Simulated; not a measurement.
Run report: Al$_{4}$Sb$_{4}$CF$_{2}$, geometry relaxation (part 1 of 3)

System: Al$_{4}$Sb$_{4}$CF$_{2}$ (slab, 22 atoms in the cell).
Method: DFT PBE, scalar-relativistic, plane waves, PAW, no spin polarisation.

The structure derives from an entry of the Crystallography Open Database. The input holds or restrains some coordinates. Forces given for the steps count only the free coordinates. It belongs to a series of runs on one base structure; here: 1 C2F4 a cell, upright, over a top Al site. Figures and captions count atoms from 1; the log counts them from 0 in places.

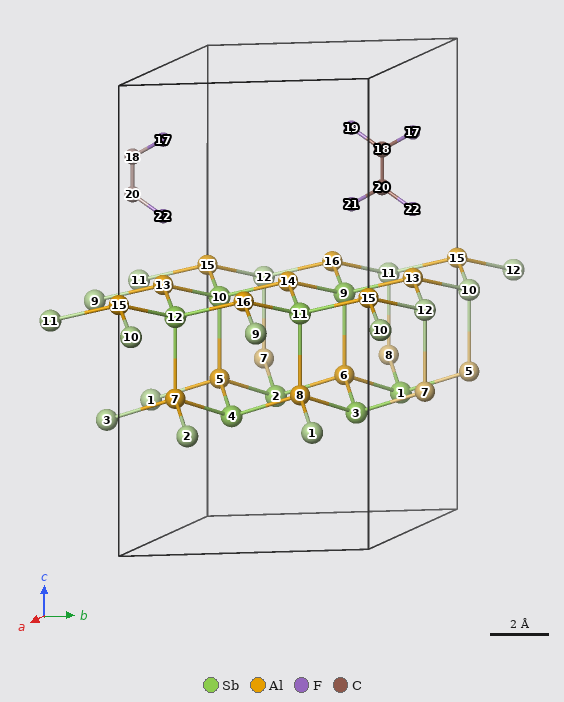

*The structure as given in the input (ball-and-stick view of the cell of the calculation, with the vacuum cut short, seen slightly off an axis; neighbours outside the cell are drawn fainter; atoms are numbered from 1 in the order of the input). An atom can appear more than once, as a periodic image.*

**The input**
```yaml
crystal:
  lattice:
    - [8.8027545633, 0.0, 0.0]
    - [-4.4013772816, 7.6234090751, 0.0]
    - [0.0, 0.0, 25.1942368773]
  atoms:
    - { symbol: Sb, position: [0.1666666667, 0.8333333333, 0.3175329357] }
    - { symbol: Sb, position: [0.1666666667, 0.3333333333, 0.3175329357] }
    - { symbol: Sb, position: [0.6666666667, 0.8333333333, 0.3175329357] }
    - { symbol: Sb, position: [0.6666666667, 0.3333333333, 0.3175329357] }
    - { symbol: Al, position: [0.3333333333, 0.1666666667, 0.353192971] }
    - { symbol: Al, position: [0.3333333333, 0.6666666667, 0.353192971] }
    - { symbol: Al, position: [0.8333333333, 0.1666666667, 0.353192971] }
    - { symbol: Al, position: [0.8333333333, 0.6666666667, 0.353192971] }
    - { symbol: Sb, position: [0.3333333333, 0.6666666667, 0.4675344124] }
    - { symbol: Sb, position: [0.3333333333, 0.1666666667, 0.4675344124] }
    - { symbol: Sb, position: [0.8333333333, 0.6666666667, 0.4675344124] }
    - { symbol: Sb, position: [0.8333333333, 0.1666666667, 0.4675344124] }
    - { symbol: Al, position: [0.5, 0.0, 0.4954290651] }
    - { symbol: Al, position: [0.5, 0.5, 0.4954290651] }
    - { symbol: Al, position: [0.0, 0.0, 0.4954290651] }
    - { symbol: Al, position: [0.0, 0.5, 0.4954290651] }
    - { symbol: F, position: [0.5, 0.0, 0.6991304125] }
    - { symbol: C, position: [0.4132717648, -0.1535301421, 0.6719615007] }
    - { symbol: F, position: [0.3265304724, -0.3070657254, 0.6991304125] }
    - { symbol: C, position: [0.4132717648, -0.1535301421, 0.6190486061] }
    - { symbol: F, position: [0.3265304724, -0.3070657254, 0.5918796943] }
    - { symbol: F, position: [0.5, 0.0, 0.5918796943] }
basis:
  ecutwfc: 420
kpoints:
  mp_grid: { grid: [2, 2, 1] }
hamiltonian:
  xc: pbe
scf:
  occupations: { method: gaussian, width: 0.05 }
output:
  forces: true
  eigenvalues: true
  write_density: true
  write_potential: true
  elf: true
  volumetric_format: npy
relax:
  adjacent_minimum: "off"
  f_tol: 0.04
  max_steps: 100
  constraints: [{ sites: [0, 1, 2, 3, 4, 5, 6, 7] }]
efield:
  axis: 3
  dipole_correction: true
  ramp_width: 0.04
```

Launch command:
```bash
dft run input.yaml --threads 4 --pin off --max-ram 10240MiB --backend cpu --events-out ev --progress --plain --runs-dir out
```

**Log**
```
Engine: dft, aarch64-unknown-linux-gnu
Pseudopotentials: kind: paw
Pseudopotential: Sb, paw, valence charge 15, recommended cutoff 420 eV (normal), Sb.paw
Pseudopotential: Al, paw, valence charge 3, recommended cutoff 420 eV (normal), Al.paw
Pseudopotential: F, paw, valence charge 7, recommended cutoff 420 eV (normal), F.paw
Pseudopotential: C, paw, valence charge 4, recommended cutoff 420 eV (normal), C.paw
Functional definition: PBE
  parameter kappa = 0.804
  parameter beta = 0.06672455060314922
  exchange = pbe_x(kappa = kappa, mu = beta*pi^2/3)
  correlation = pbe_c(beta = beta)
Crystal: 22 atoms, lattice volume = 1690.710 Å³
Basis set: ecut = 420 eV, 33031 PW (Γ), exchange–correlation on 120×120×360 points (8 copies of the dense FFT grid, shifted against one another)
Bands: 112, of which v1, the nominal top of the filled ones, is band 90 counted from 1 (89 counted from 0)
Symmetry: 1 space group operations
Space group: P1 (ITA 1), of the structure as read, at distance tolerance 1.2e-4 Å
k-points: 4
Non-local potential: Sb, projectors of the file, l = 0: 2, l = 1: 2, l = 2: 2, l = 3: 2
Non-local potential: Al, projectors of the file, l = 0: 2, l = 1: 2, l = 2: 1
Non-local potential: F, projectors of the file, l = 0: 2, l = 1: 2, l = 2: 1
Non-local potential: C, projectors of the file, l = 0: 2, l = 1: 2, l = 2: 1
PAW form: soft (Blöchl's): semilocal exchange-correlation on the pseudo side does not see the compensation charge
PAW one-centre angular grid: Sb, 590 points (default); XC on 64 Gauss nodes
PAW one-centre angular grid: Al, 110 points (default); XC on 64 Gauss nodes
PAW one-centre angular grid: F, 110 points (default); XC on 64 Gauss nodes
PAW one-centre angular grid: C, 110 points (default); XC on 64 Gauss nodes
Initial density: superposition of atomic densities (neutral atoms: chi_scale 0, normalization atom), corrected by the library's trained network
Initial wavefunctions: pseudopotential atomic-orbital guess
Functional: x = pbe(κ = 0.804, μ = 0.2195149727645171), c = pbe(β = 0.06672455060314922)
SCF iter   1: F=—  HF=-59903.133155 eV  |F-HF|=—  |Δ(HF+E_count)|=         —  Δρ=3.04e-3  dr2=3.76e0  ethr=1.77e-3  p=0.325 e·Å  D=3.47e-2 V/Å  ΔV_dip=-0.88 eV  dr2_dipole=1.46e0  V_vac-E_F(+/−)=4.11/4.98 eV  ⟨swp⟩=10.5  Hψ=2336  notcnv=0  defer=10
efield: sawtooth ramp at fractional position 0.9883 (placed from the atoms, in the widest stretch of the axis that holds none; the zero of the levels goes with the place), width 0.0400; the density the first Hamiltonian is built on has a dipole p = 0.325 e·Å; the dipole correction subtracts the counter field D = 3.47e-2 V/Å, which shifts the + side's vacuum level by -0.88 eV against the − side's; the planar-averaged density in the ramp window peaks in size at 4.7e-5 e/Å³
preconditioner: auto → Resta (q_TF=auto, 1.878 Å⁻¹)  ε∞=2.1  [insulator: Δε(μ)=0.812 eV  Ē_g=8.161 eV  σ=0.050 eV  W_gap=1.00  n_scr=188 (ndim 8)  ℏωp=8.6 eV  f_vac=0.617  D(μ)=0.00/eV (n_scr^D=0)  ε∞_Penn≈2.1  vacuum switching on, ρ_ref=4.8e-3 e/Å³]
SCF iter   2: F=—  HF=-59907.718678 eV  |F-HF|=—  |Δ(HF+E_count)|=    4.59e0  Δρ=1.81e-2  dr2=1.28e2  ethr=1.77e-3  p=1.640 e·Å  D=1.75e-1 V/Å  ΔV_dip=-4.42 eV  dr2_dipole=4.48e1  V_vac-E_F(+/−)=1.91/6.33 eV  ⟨swp⟩=3.5  Hψ=641  notcnv=0  defer=56  recentre
preconditioner: auto → LDOS  [insulator: Δε(μ)=0.049 eV  Ē_g=7.494 eV  σ=0.050 eV  W_gap=0.50  n_scr=188 (ndim 8)  ℏωp=8.3 eV  f_vac=0.617  D(μ)=29.70/eV (n_scr^D=176)  ε∞_Penn≈2.2  β→1.0]
SCF iter   3: F=—  HF=-59902.955076 eV  |F-HF|=—  |Δ(HF+E_count)|=    4.76e0  Δρ=2.34e-3  dr2=2.38e0  ethr=1.77e-3  p=0.435 e·Å  D=4.65e-2 V/Å  ΔV_dip=-1.17 eV  dr2_dipole=9.30e-1  V_vac-E_F(+/−)=3.84/5.01 eV  ⟨swp⟩=3.0  Hψ=612  notcnv=0  defer=16
SCF iter   4: F=—  HF=-59902.727392 eV  |F-HF|=—  |Δ(HF+E_count)|=   2.28e-1  Δρ=1.45e-3  dr2=6.83e-1  ethr=1.32e-3  p=0.647 e·Å  D=6.93e-2 V/Å  ΔV_dip=-1.75 eV  dr2_dipole=2.56e-1  V_vac-E_F(+/−)=3.38/5.12 eV  ⟨swp⟩=1.0  Hψ=516  notcnv=0  defer=47
SCF iter   5: F=—  HF=-59902.678416 eV  |F-HF|=—  |Δ(HF+E_count)|=   4.90e-2  Δρ=2.33e-3  dr2=1.54e0  ethr=3.79e-4  p=0.883 e·Å  D=9.45e-2 V/Å  ΔV_dip=-2.38 eV  dr2_dipole=4.43e-1  V_vac-E_F(+/−)=2.86/5.24 eV  ⟨swp⟩=3.0  Hψ=484  notcnv=0  defer=59
SCF iter   6: F=—  HF=-59902.650652 eV  |F-HF|=—  |Δ(HF+E_count)|=   2.78e-2  Δρ=8.36e-4  dr2=9.96e-2  ethr=3.79e-4  p=0.870 e·Å  D=9.31e-2 V/Å  ΔV_dip=-2.35 eV  dr2_dipole=2.40e-2  V_vac-E_F(+/−)=2.84/5.19 eV  ⟨swp⟩=1.0  Hψ=516  notcnv=0  defer=62
SCF iter   7: F=—  HF=-59902.657111 eV  |F-HF|=—  |Δ(HF+E_count)|=   6.46e-3  Δρ=1.09e-3  dr2=3.71e-1  ethr=5.54e-5  p=0.914 e·Å  D=9.79e-2 V/Å  ΔV_dip=-2.47 eV  dr2_dipole=1.19e-1  V_vac-E_F(+/−)=2.69/5.16 eV  ⟨swp⟩=1.5  Hψ=388  notcnv=0  defer=62  recentre
SCF iter   8: F=—  HF=-59902.643704 eV  |F-HF|=—  |Δ(HF+E_count)|=   1.34e-2  Δρ=3.70e-4  dr2=7.41e-3  ethr=5.54e-5  p=0.873 e·Å  D=9.34e-2 V/Å  ΔV_dip=-2.35 eV  dr2_dipole=5.25e-4  V_vac-E_F(+/−)=2.76/5.12 eV  ⟨swp⟩=1.0  Hψ=516  notcnv=0  defer=62
SCF iter   9: F=—  HF=-59902.642824 eV  |F-HF|=—  |Δ(HF+E_count)|=   8.80e-4  Δρ=1.48e-4  dr2=4.04e-3  ethr=4.12e-6  p=0.883 e·Å  D=9.45e-2 V/Å  ΔV_dip=-2.38 eV  dr2_dipole=1.42e-3  V_vac-E_F(+/−)=2.73/5.11 eV  ⟨swp⟩=2.0  Hψ=504  notcnv=0  defer=62
SCF iter  10: F=—  HF=-59902.642734 eV  |F-HF|=—  |Δ(HF+E_count)|=   8.98e-5  Δρ=8.61e-5  dr2=1.92e-4  ethr=2.24e-6  p=0.873 e·Å  D=9.34e-2 V/Å  ΔV_dip=-2.35 eV  dr2_dipole=3.46e-6  V_vac-E_F(+/−)=2.75/5.10 eV  ⟨swp⟩=2.0  Hψ=503  notcnv=0  defer=62
SCF iter  11: F=—  HF=-59902.642746 eV  |F-HF|=—  |Δ(HF+E_count)|=   1.20e-5  Δρ=4.68e-5  dr2=3.11e-4  ethr=1.07e-7  p=0.871 e·Å  D=9.32e-2 V/Å  ΔV_dip=-2.35 eV  dr2_dipole=8.40e-5  V_vac-E_F(+/−)=2.75/5.10 eV  ⟨swp⟩=2.0  Hψ=742  notcnv=0  defer=62
SCF iter  12: F=—  HF=-59902.642744 eV  |F-HF|=—  |Δ(HF+E_count)|=   1.73e-6  Δρ=2.66e-5  dr2=1.43e-4  ethr=1.07e-7  p=0.872 e·Å  D=9.33e-2 V/Å  ΔV_dip=-2.35 eV  dr2_dipole=3.95e-5  V_vac-E_F(+/−)=2.75/5.10 eV  ⟨swp⟩=2.0  Hψ=402  notcnv=0  defer=62
SCF iter  13: F=—  HF=-59902.642743 eV  |F-HF|=—  |Δ(HF+E_count)|=   1.76e-6  Δρ=1.80e-5  dr2=6.72e-5  ethr=7.94e-8  p=0.872 e·Å  D=9.33e-2 V/Å  ΔV_dip=-2.35 eV  dr2_dipole=1.93e-5  V_vac-E_F(+/−)=2.75/5.10 eV  ⟨swp⟩=1.0  Hψ=386  notcnv=0  defer=62
SCF iter  14: F=-59902.642737 eV  HF=-59902.642740 eV  |F-HF|=2.50e-6  |Δ(HF+E_count)|=   2.78e-6  Δρ=5.14e-6  dr2=2.53e-6  ethr=2.22e-8  p=0.872 e·Å  D=9.33e-2 V/Å  ΔV_dip=-2.35 eV  dr2_dipole=5.40e-7  V_vac-E_F(+/−)=2.75/5.10 eV  ⟨swp⟩=26.5  Hψ=4868  notcnv=0
SCF 1 converged in 14 iterations: F = -59902.642737 eV  dr2 = 2.53e-6
  greatest PAW one-centre occupation: 0.995 electrons in one spin orbital (limit 2), on the Sb atom at site 3 (counted from 0), in its partial waves of l = 2
relax step   1: F+E_penalty+E_count = -59902.64273724 eV  Δ(F+E_penalty+E_count) = +0.000e0 eV  max|allowed force component| = 1.708e0 eV/Å  Δτ_max = 0.0000 Å  (14 SCF iters, dr2 threshold 4.00e-5 eV, accepted)
Initial density: handed on by an earlier stage of this run
Initial wavefunctions: those handed on with the density
iter 1 solved again at ethr=3.84e-4 eV; its pass at ethr=3.10e-3 eV (dr2=6.91e-1 eV) is discarded
SCF iter   1: F=—  HF=-59902.950525 eV  |F-HF|=—  |Δ(HF+E_count)|=         —  Δρ=1.16e-2  dr2=6.90e-1  ethr=3.84e-4  p=0.872 e·Å  D=9.33e-2 V/Å  ΔV_dip=-2.35 eV  dr2_dipole=3.35e-2  V_vac-E_F(+/−)=2.78/5.13 eV  ⟨swp⟩=1.0  Hψ=1882  notcnv=0  defer=60
efield: sawtooth ramp at fractional position 0.9883 (handed on by an earlier solve), width 0.0400; the density the first Hamiltonian is built on has a dipole p = 0.872 e·Å; the dipole correction subtracts the counter field D = 9.33e-2 V/Å, which shifts the + side's vacuum level by -2.35 eV against the − side's; the planar-averaged density in the ramp window peaks in size at 5.7e-7 e/Å³
preconditioner: auto → LDOS  [metal: Δε(μ)=0.044 eV  Ē_g=8.006 eV  σ=0.050 eV  W_gap=0.47  n_scr=188 (ndim 8)  ℏωp=8.5 eV  f_vac=0.619  D(μ)=17.07/eV (n_scr^D=64)  β→1.0]
SCF iter   2: F=—  HF=-59903.246610 eV  |F-HF|=—  |Δ(HF+E_count)|=   2.96e-1  Δρ=8.93e-3  dr2=1.38e0  ethr=3.83e-4  p=0.750 e·Å  D=8.03e-2 V/Å  ΔV_dip=-2.02 eV  dr2_dipole=5.46e-3  V_vac-E_F(+/−)=3.08/5.11 eV  ⟨swp⟩=3.0  Hψ=982  notcnv=0  defer=60
SCF iter   3: F=—  HF=-59902.905064 eV  |F-HF|=—  |Δ(HF+E_count)|=   3.42e-1  Δρ=1.38e-3  dr2=1.26e-2  ethr=3.83e-4  p=0.840 e·Å  D=8.99e-2 V/Å  ΔV_dip=-2.27 eV  dr2_dipole=2.81e-5  V_vac-E_F(+/−)=2.85/5.11 eV  ⟨swp⟩=2.8  Hψ=903  notcnv=0  defer=62
SCF iter   4: F=—  HF=-59902.905857 eV  |F-HF|=—  |Δ(HF+E_count)|=   7.92e-4  Δρ=7.70e-4  dr2=6.96e-3  ethr=6.98e-6  p=0.823 e·Å  D=8.81e-2 V/Å  ΔV_dip=-2.22 eV  dr2_dipole=1.36e-4  V_vac-E_F(+/−)=2.90/5.12 eV  ⟨swp⟩=3.0  Hψ=812  notcnv=0  defer=62
SCF iter   5: F=—  HF=-59902.904488 eV  |F-HF|=—  |Δ(HF+E_count)|=   1.37e-3  Δρ=2.25e-4  dr2=7.17e-4  ethr=3.87e-6  p=0.834 e·Å  D=8.92e-2 V/Å  ΔV_dip=-2.25 eV  dr2_dipole=3.84e-7  V_vac-E_F(+/−)=2.87/5.12 eV  ⟨swp⟩=2.0  Hψ=735  notcnv=0  defer=62
SCF iter   6: F=—  HF=-59902.904496 eV  |F-HF|=—  |Δ(HF+E_count)|=   8.60e-6  Δρ=5.96e-5  dr2=1.41e-4  ethr=3.98e-7  p=0.831 e·Å  D=8.90e-2 V/Å  ΔV_dip=-2.24 eV  dr2_dipole=5.41e-7  V_vac-E_F(+/−)=2.88/5.12 eV  ⟨swp⟩=2.0  Hψ=701  notcnv=0  defer=62
SCF iter   7: F=-59902.904473 eV  HF=-59902.904511 eV  |F-HF|=3.85e-5  |Δ(HF+E_count)|=   1.52e-5  Δρ=4.22e-5  dr2=5.88e-5  ethr=5.56e-8  p=0.830 e·Å  D=8.89e-2 V/Å  ΔV_dip=-2.24 eV  dr2_dipole=6.97e-7  V_vac-E_F(+/−)=2.88/5.12 eV  ⟨swp⟩=23.8  Hψ=4720  notcnv=0
SCF 2 converged in 7 iterations: F = -59902.904473 eV  dr2 = 5.88e-5
relax step   2: F+E_penalty+E_count = -59902.90447282 eV  Δ(F+E_penalty+E_count) = -2.617e-1 eV  max|allowed force component| = 8.717e-1 eV/Å  Δτ_max = 0.1961 Å  (7 SCF iters, dr2 threshold 1.00e-4 eV, accepted)
[... from here on the SCF iterations and repeated set-up lines of each step are left out, up to the last step ...]
SCF 3 converged in 8 iterations: F = -59903.052740 eV  dr2 = 2.16e-5
relax step   3: F+E_penalty+E_count = -59903.05274022 eV  Δ(F+E_penalty+E_count) = -1.483e-1 eV  max|allowed force component| = 3.290e-1 eV/Å  Δτ_max = 0.1935 Å  (8 SCF iters, dr2 threshold 4.75e-5 eV, accepted)
SCF 4 converged in 10 iterations: F = -59903.107457 eV  dr2 = 6.07e-6
relax step   4: F+E_penalty+E_count = -59903.10745727 eV  Δ(F+E_penalty+E_count) = -5.472e-2 eV  max|allowed force component| = 1.559e-1 eV/Å  Δτ_max = 0.1742 Å  (10 SCF iters, dr2 threshold 1.54e-5 eV, accepted)
SCF 5 converged in 9 iterations: F = -59903.145511 eV  dr2 = 1.66e-6
relax step   5: F+E_penalty+E_count = -59903.14551051 eV  Δ(F+E_penalty+E_count) = -3.805e-2 eV  max|allowed force component| = 6.792e-2 eV/Å  Δτ_max = 0.1951 Å  (9 SCF iters, dr2 threshold 3.46e-6 eV, accepted)
SCF 6 converged in 12 iterations: F = -59903.166123 eV  dr2 = 7.75e-8
relax step   6: F+E_penalty+E_count = -59903.16612257 eV  Δ(F+E_penalty+E_count) = -2.061e-2 eV  max|allowed force component| = 7.011e-2 eV/Å  Δτ_max = 0.1928 Å  (12 SCF iters, accepted)
SCF 7 converged in 11 iterations: F = -59903.178532 eV  dr2 = 5.63e-8
relax step   7: F+E_penalty+E_count = -59903.17853174 eV  Δ(F+E_penalty+E_count) = -1.241e-2 eV  max|allowed force component| = 1.718e-2 eV/Å  Δτ_max = 0.1951 Å  (11 SCF iters, accepted)
SCF 8 converged in 12 iterations: F = -59903.184277 eV  dr2 = 5.47e-8
relax step   8: F+E_penalty+E_count = -59903.18427668 eV  Δ(F+E_penalty+E_count) = -5.745e-3 eV  max|allowed force component| = 2.617e-2 eV/Å  Δτ_max = 0.1952 Å  (12 SCF iters, accepted)
SCF 9 converged in 12 iterations: F = -59903.186625 eV  dr2 = 6.36e-8
relax step   9: F+E_penalty+E_count = -59903.18662531 eV  Δ(F+E_penalty+E_count) = -2.349e-3 eV  max|allowed force component| = 4.096e-2 eV/Å  Δτ_max = 0.1952 Å  (12 SCF iters, accepted)
SCF 10 converged in 9 iterations: F = -59903.187542 eV  dr2 = 5.09e-7
relax step  10: F+E_penalty+E_count = -59903.18754157 eV  Δ(F+E_penalty+E_count) = -9.163e-4 eV  max|allowed force component| = 1.916e-2 eV/Å  Δτ_max = 0.0792 Å  (9 SCF iters, dr2 threshold 1.68e-6 eV, accepted)
SCF 11 converged in 4 iterations: F = -59903.187542 eV  dr2 = 6.37e-8
relax step  11: F+E_penalty+E_count = -59903.18754177 eV  Δ(F+E_penalty+E_count) = -1.964e-7 eV  max|allowed force component| = 1.908e-2 eV/Å  Δτ_max = 0.0000 Å  (4 SCF iters, accepted)
SCF iter   1: F=—  HF=-59903.197118 eV  |F-HF|=—  |Δ(HF+E_count)|=         —  Δρ=4.94e-3  dr2=9.97e-2  ethr=5.64e-4  p=0.696 e·Å  D=7.45e-2 V/Å  ΔV_dip=-1.88 eV  dr2_dipole=1.47e-4  V_vac-E_F(+/−)=3.21/5.09 eV  ⟨swp⟩=4.0  Hψ=1060  notcnv=0  defer=61
efield: sawtooth ramp at fractional position 0.9883 (handed on by an earlier solve), width 0.0400; the density the first Hamiltonian is built on has a dipole p = 0.696 e·Å; the dipole correction subtracts the counter field D = 7.45e-2 V/Å, which shifts the + side's vacuum level by -1.88 eV against the − side's; the planar-averaged density in the ramp window peaks in size at 3.1e-7 e/Å³
preconditioner: auto → LDOS  [insulator: Δε(μ)=0.101 eV  Ē_g=8.101 eV  σ=0.050 eV  W_gap=0.84  n_scr=188 (ndim 8)  ℏωp=8.6 eV  f_vac=0.611  D(μ)=5.94/eV (n_scr^D=6)  ε∞_Penn≈2.1  β→1.0]
SCF iter   2: F=—  HF=-59903.245025 eV  |F-HF|=—  |Δ(HF+E_count)|=   4.79e-2  Δρ=3.67e-3  dr2=2.30e-1  ethr=5.54e-5  p=0.653 e·Å  D=6.99e-2 V/Å  ΔV_dip=-1.76 eV  dr2_dipole=9.23e-4  V_vac-E_F(+/−)=3.33/5.09 eV  ⟨swp⟩=3.0  Hψ=897  notcnv=0  defer=61
SCF iter   3: F=—  HF=-59903.199741 eV  |F-HF|=—  |Δ(HF+E_count)|=   4.53e-2  Δρ=1.50e-3  dr2=5.10e-2  ethr=5.54e-5  p=0.719 e·Å  D=7.70e-2 V/Å  ΔV_dip=-1.94 eV  dr2_dipole=5.55e-4  V_vac-E_F(+/−)=3.15/5.09 eV  ⟨swp⟩=3.0  Hψ=812  notcnv=0  defer=61
SCF iter   4: F=—  HF=-59903.188800 eV  |F-HF|=—  |Δ(HF+E_count)|=   1.09e-2  Δρ=5.83e-4  dr2=3.51e-3  ethr=2.83e-5  p=0.694 e·Å  D=7.43e-2 V/Å  ΔV_dip=-1.87 eV  dr2_dipole=9.97e-6  V_vac-E_F(+/−)=3.22/5.09 eV  ⟨swp⟩=2.0  Hψ=511  notcnv=0  defer=61
SCF iter   5: F=—  HF=-59903.187740 eV  |F-HF|=—  |Δ(HF+E_count)|=   1.06e-3  Δρ=6.44e-5  dr2=6.06e-5  ethr=1.95e-6  p=0.697 e·Å  D=7.46e-2 V/Å  ΔV_dip=-1.88 eV  dr2_dipole=6.34e-8  V_vac-E_F(+/−)=3.21/5.09 eV  ⟨swp⟩=2.0  Hψ=817  notcnv=0  defer=61
SCF iter   6: F=—  HF=-59903.187708 eV  |F-HF|=—  |Δ(HF+E_count)|=   3.15e-5  Δρ=2.23e-5  dr2=1.79e-5  ethr=3.37e-8  p=0.697 e·Å  D=7.46e-2 V/Å  ΔV_dip=-1.88 eV  dr2_dipole=7.10e-8  V_vac-E_F(+/−)=3.21/5.09 eV  ⟨swp⟩=2.0  Hψ=705  notcnv=0  defer=61
SCF iter   7: F=—  HF=-59903.187709 eV  |F-HF|=—  |Δ(HF+E_count)|=   7.57e-7  Δρ=2.65e-5  dr2=1.34e-5  ethr=9.95e-9  p=0.697 e·Å  D=7.46e-2 V/Å  ΔV_dip=-1.88 eV  dr2_dipole=4.38e-8  V_vac-E_F(+/−)=3.21/5.09 eV  ⟨swp⟩=3.0  Hψ=709  notcnv=0  defer=61
SCF iter   8: F=—  HF=-59903.187706 eV  |F-HF|=—  |Δ(HF+E_count)|=   2.79e-6  Δρ=8.11e-6  dr2=1.80e-6  ethr=7.46e-9  p=0.697 e·Å  D=7.46e-2 V/Å  ΔV_dip=-1.88 eV  dr2_dipole=1.09e-8  V_vac-E_F(+/−)=3.21/5.09 eV  ⟨swp⟩=3.0  Hψ=691  notcnv=0  defer=61
SCF iter   9: F=—  HF=-59903.187706 eV  |F-HF|=—  |Δ(HF+E_count)|=   7.56e-8  Δρ=3.36e-6  dr2=2.34e-7  ethr=9.99e-10  p=0.697 e·Å  D=7.46e-2 V/Å  ΔV_dip=-1.88 eV  dr2_dipole=2.03e-9  V_vac-E_F(+/−)=3.21/5.09 eV  ⟨swp⟩=2.0  Hψ=648  notcnv=0  defer=61
SCF iter  10: F=-59903.187706 eV  HF=-59903.187706 eV  |F-HF|=9.53e-10  |Δ(HF+E_count)|=   1.01e-8  Δρ=2.02e-6  dr2=6.36e-8  ethr=5.56e-11  p=0.697 e·Å  D=7.46e-2 V/Å  ΔV_dip=-1.88 eV  dr2_dipole=2.26e-10  V_vac-E_F(+/−)=3.21/5.09 eV  ⟨swp⟩=19.5  Hψ=3711  notcnv=0
SCF 12 converged in 10 iterations: F = -59903.187706 eV  dr2 = 6.36e-8
relax step  12: F+E_penalty+E_count = -59903.18770610 eV  Δ(F+E_penalty+E_count) = -1.643e-4 eV  max|allowed force component| = 1.469e-2 eV/Å  Δτ_max = 0.0568 Å  (10 SCF iters, accepted)
```

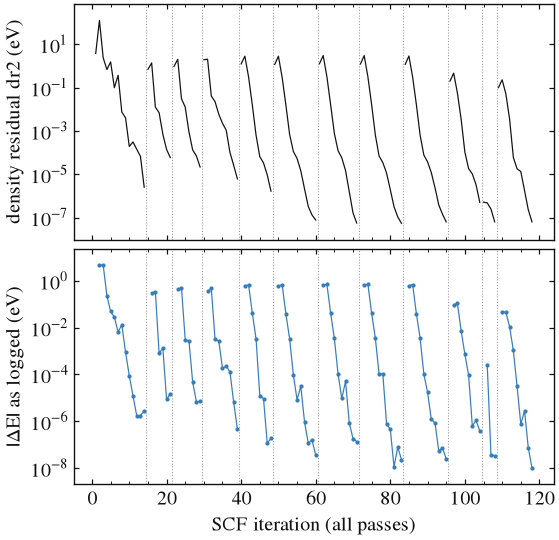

*Convergence of the self-consistent field: density residual dr2 and size of the energy change against the SCF iteration. The dotted lines part the SCF passes of the relaxation: geometry steps, rejected trials and re-solves on a re-selected basis.*

The 12 passes take 4 to 14 iterations each, 118 in all.

Timing: the PBE relaxation behind this (22 atoms in its input) took 4.1 min of wall time on 4 threads of Arm Neoverse V2, with a peak memory of 3.8 GiB. The host was shared, and the program was a development build.
